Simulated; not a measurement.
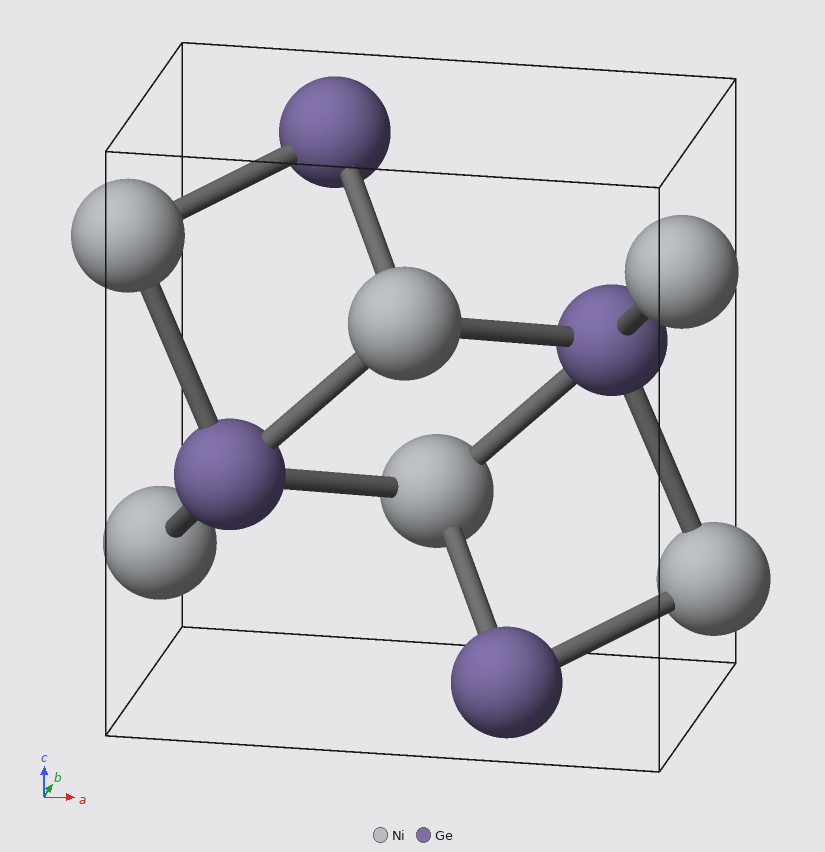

A ball-and-stick rendering, viewed slightly off an axis. One conventional unit cell is framed, with atoms on its boundary repeated. Cell: a = 5.40 Å, b = 3.48 Å, c = 5.85 Å, α = 90.00°, β = 90.00°, γ = 90.00°.

Origin of the cell: a structure as deposited in the Crystallography Open Database. Earlier steps of the study may have refined or changed the cell and positions. It went into a calculation with the program.

Characterise what is shown.

Answer. Chemical formula NiGe. Space group Pnma (No. 62), lattice primitive orthorhombic. It has 8 atoms to the cell (4 Ni, 4 Ge). Ni is linked to six Ge at about 2.4 to 2.5 Å. About every Ge there are six Ni at about 2.4 to 2.5 Å. The bonds build a three-dimensional framework.

Computational set-up: DFT PBE, scalar-relativistic, plane waves, PAW, a 420 eV plane-wave basis, k-points on an 8×10×6 grid, Gaussian smearing of 0.1 eV, no spin polarisation (a spin-restricted run, not always the ground state).

How large a gap does the method give, if there is one?

Answer. No gap: in this calculation bands cross the Fermi level.

What charge does Bader's analysis assign to each element?

Answer. Ni -0.17 e; Ge +0.17 e.

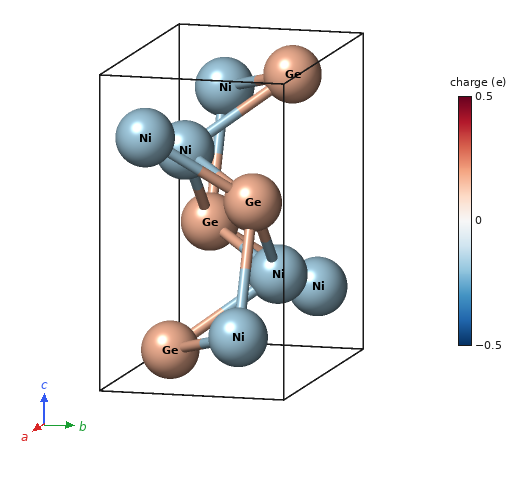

The atoms coloured by those charges. The run's cell of 8 atoms is drawn.

Is this the optimised geometry for these settings?

Answer. Yes. All forces vanish to within 0.01 eV/Å. The pressure is 0.0 GPa, close to zero.

The PBE single point behind this (8 atoms in its input) needed 3.8 min (wall time) on 2 threads of Intel Xeon at 2.7 GHz, with a peak memory of 1.6 GiB. Command: `dft run input.yaml --threads 2 --pin off --max-ram 5120MiB --backend cpu --events-out ev --progress --plain --runs-dir out`. The host was shared with other jobs. The program was a development build.
